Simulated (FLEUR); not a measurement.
# Energy of Os along an even scaling of the cell

System: Os (P6₃/mmc, 2 atoms in the cell).
Method: Kohn-Sham DFT of a periodic cell, LDA, all-electron, no spin polarisation (FLEUR MaX-R8.1 (patched build s14)).

The 5 runs differ only in the geometry, by an even scaling of the cell at fixed fractional positions. The structure derives from an entry of the Crystallography Open Database.

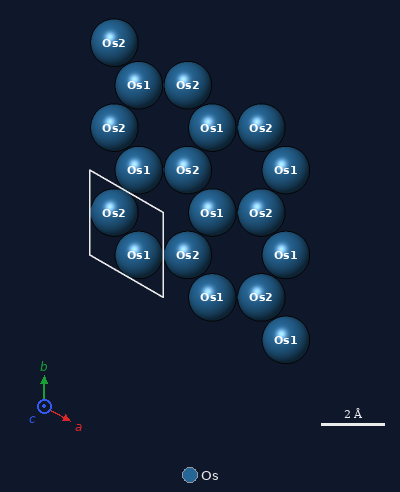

Figure 1. The structure of run 3 (spheres-only view of the cell of the calculation, repeated 3 × 3 × 1, along the c axis; atoms are numbered from 1 in the order of the input).

### Input of run 3
```
<?xml version="1.0" encoding="UTF-8" standalone="no"?>
<fleurInput fleurInputVersion="0.39">
   <comment>
      Os                                                                                                  
   </comment>
   <calculationSetup>
      <cutoffs Kmax="3.8" Gmax="11.8" GmaxXC="11.8" numbands="0"/>
      <scfLoop itmax="60" minDistance="0.00001" maxIterBroyd="15" imix="Anderson" alpha="0.05" precondParam="0.0" spinf="2.0"/>
      <coreElectrons ctail="T" frcor="F" kcrel="0" coretail_lmax="0"/>
      <xcFunctional name="vwn" relativisticCorrections="F"/>
      <magnetism jspins="1"/>
      <soc l_soc="F" theta="0.0" phi="0.0" spav="F"/>
      <expertModes spex="0" secvar="F"/>
      <geometryOptimization l_f="F" forcealpha="1.0" forcemix="BFGS" epsdisp="0.00001" epsforce="0.00001"/>
      <ldaU l_linMix="F" mixParam="0.05" spinf="1.0"/>
   </calculationSetup>
   <cell>
      <bzIntegration valenceElectrons="60.0" mode="hist" fermiSmearingEnergy="0.00183747">
         <kPointListSelection listName="default-1"/>
         <!-- k-points included here -->
         <xi:include xmlns:xi="http://www.w3.org/2001/XInclude" href="kpts.xml"> </xi:include>
      </bzIntegration>
      <!-- symmetry operations included here -->
      <xi:include xmlns:xi="http://www.w3.org/2001/XInclude" href="sym.xml"> </xi:include>
      <bulkLattice scale="1.0000000000">
         <bravaisMatrix>
            <row-1>    5.1667001972688604     0.0000000000000000     0.0000000000000000</row-1>
            <row-2>   -2.5833500986344302     4.4744936245974056     0.0000000000000000</row-2>
            <row-3>    0.0000000000000000     0.0000000000000000     8.1630499404346200</row-3>
         </bravaisMatrix>
      </bulkLattice>
   </cell>
   <atomSpecies>
      <species name="Osmium (Os)" element="Os" atomicNumber="76">
         <mtSphere radius="2.27" gridPoints="773" logIncrement="0.017"/>
         <atomicCutoffs lmax="9" lnonsphr="7"/>
         <electronConfig flipSpins="F">
            <coreConfig>(1s1/2) (2s1/2) (2p1/2) (2p3/2) (3s1/2) (3p1/2) (3p3/2) (4s1/2) (3d3/2) (3d5/2) (4p1/2) (4p3/2) (4d3/2) (4d5/2)</coreConfig>
            <valenceConfig>(5s1/2) (5p1/2) (5p3/2) (6s1/2) (4f5/2) (4f7/2) (5d3/2) (5d5/2)</valenceConfig>
            <stateOccupation state="(5d3/2)" spinUp="1.200000" spinDown="1.200000"/>
            <stateOccupation state="(5d5/2)" spinUp="1.800000" spinDown="1.800000"/>
         </electronConfig>
         <energyParameters s="6" p="6" d="5" f="5"/>
         <lo type="SCLO" l="0" n="5" eDeriv="0"/>
         <lo type="SCLO" l="1" n="5" eDeriv="0"/>
         <lo type="SCLO" l="1" n="5" eDeriv="1"/>
         <lo type="SCLO" l="3" n="4" eDeriv="0"/>
         <lo type="SCLO" l="3" n="4" eDeriv="1"/>
         <lo type="SCLO" l="2" n="5" eDeriv="2"/>
      </species>
   </atomSpecies>
   <atomGroups>
      <atomGroup species="Osmium (Os)">
         <relPos label="                   1">-1.000/3.000 1.000/3.000 -1.000/4.000</relPos>
         <relPos label="                   2">1.000/3.000 -1.000/3.000 1.000/4.000</relPos>
         <force calculate="T" relaxXYZ="TTT"/>
      </atomGroup>
   </atomGroups>
   <output dos="F" band="F" slice="F">
      <checks vchk="F" cdinf="F"/>
      <bandDOS minEnergy="-.5*Htr" maxEnergy="0.5*Htr" sigma="0.015" storeEVData="T"/>
      <vacuumDOS vacdos="F" integ="F" star="F" nstars="0" locx1="0.0" locy1="0.0" locx2="0.0" locy2="0.0" nstm="0" tworkf="0.0"/>
      <unfoldingBand unfoldBand="F" supercellX="1" supercellY="1" supercellZ="1"/>
      <plotting iplot="0" polar="F">
         <plot TwoD="T" vec1="  1.0  0.0  0.0" vec2="  0.0  1.0  0.0" vec3="  0.0  0.0  1.0" zero="  0.0  0.0  0.0" file="plot"/>
      </plotting>
      <chargeDensitySlicing numkpt="0" minEigenval="0.0" maxEigenval="0.0" nnne="0" pallst="F"/>
      <specialOutput eonly="F"/>
      <magneticCircularDichroism mcd="F" energyLo="-10.0" energyUp="0.0"/>
   </output>
  <!-- We include the file relax.xml here to enable relaxations (see documentation) -->
  <xi:include xmlns:xi="http://www.w3.org/2001/XInclude" href="relax.xml"> <xi:fallback/> </xi:include>
</fleurInput>
```

Command:
```bash
inpgen -f crystal.txt -profile fastHighL; fleur
```

Run 4 has the same physical settings and fractional positions; its lattice vectors (Å) are:
```
   2.770079    0.000000    0.000000
  -1.385040    2.398959    0.000000
   0.000000    0.000000    4.376545
```

### Results, with one run withheld

| run | volume per atom (Å³) | free energy per atom, from the lowest run given (meV) |
| --- | --- | --- |
| 1 | 13.143 | 24.97 |
| 2 | 13.423 | 0.00 |
| 3 | 13.982 | 0.94 |
| 4 | 14.542 | ? |
| 5 | 14.821 | 106.55 |

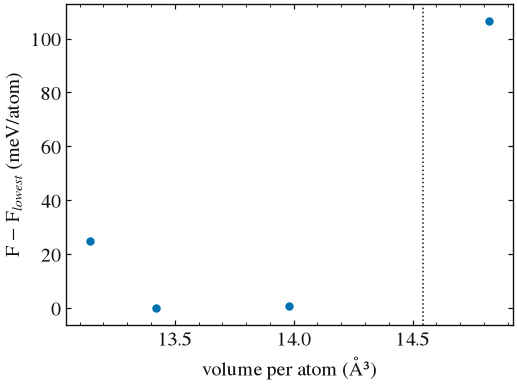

Figure 2. Free energy per atom of the runs given; the dotted line marks run 4.

Estimate the energy of run 4 from the others.

A quadratic polynomial in V^(−2/3) (the Birch–Murnaghan form), fitted to the 4 runs given, misses them by at most 0.02 meV per atom. With x = V^(−2/3) − 0.17366 Å⁻², it reads F = −5.795 − 3056.7 x + 1.4031e+06 x² (meV per atom). At run 4 it gives 59.36 meV per atom, and the run itself gives 60.14. The fit has its minimum at 13.689 Å³ per atom, where V d²F/dV² gives 446 GPa. Cell shape and fractional positions are held, so this is the stiffness under even scaling; the relaxed bulk modulus wasn't computed.

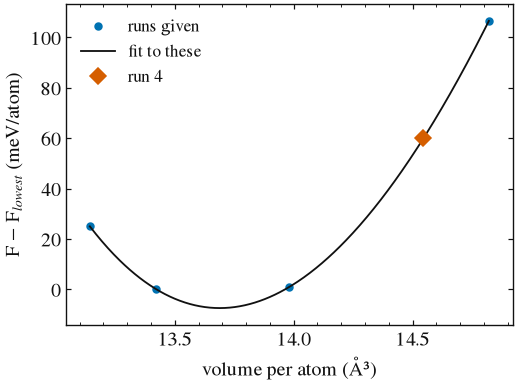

Figure 3. The fit and the withheld run.

### Output (run 4)
```
Welcome to FLEUR        (www.flapw.de)
      MaX-Release 8.1          (www.max-centre.eu)

 ========== k-point set info ==========
 Selected k-point list: default-1
 k-point list type: mesh
 11 x 11 x 6
 Number of k points: 64

 ------------Calculation Setup---------------------------
 Number of OMP-threads    :            1
 Number of basis functions:          275
 Approximate size of matrices (H+S) per k-point:         0.001 GB
 --------------------------------------------------------

 Iteration:     1   Distance:      15.78496338 me/bohr^3

 Iteration:     2   Distance:      14.31706721 me/bohr^3

 Iteration:     3   Distance:       6.13493286 me/bohr^3

 Iteration:     4   Distance:       1.79262565 me/bohr^3

 Iteration:     5   Distance:       1.53044523 me/bohr^3

 Iteration:     6   Distance:       0.15074236 me/bohr^3

 Iteration:     7   Distance:       0.13274532 me/bohr^3

 Iteration:     8   Distance:       0.01470328 me/bohr^3

 Iteration:     9   Distance:       0.00795635 me/bohr^3

 Iteration:    10   Distance:       0.00256148 me/bohr^3

 Iteration:    11   Distance:       0.00056660 me/bohr^3

 Iteration:    12   Distance:       0.00007149 me/bohr^3

 Iteration:    13   Distance:       0.00001997 me/bohr^3

 Iteration:    14   Distance:       0.00000207 me/bohr^3

 ********************************************************************
 Run finished successfully
 Stop message:
   all done
 ********************************************************************
```

Notes: Spin–orbit coupling is left out, which matters for Os.

Time and hardware: 5 timed runs behind this (LDA equation of state; inputs of 2 atoms) took 12 to 13 s of wall time each (median 13 s), on one thread of Intel Xeon 6975P-C (Granite Rapids). The hosts were shared with other jobs.
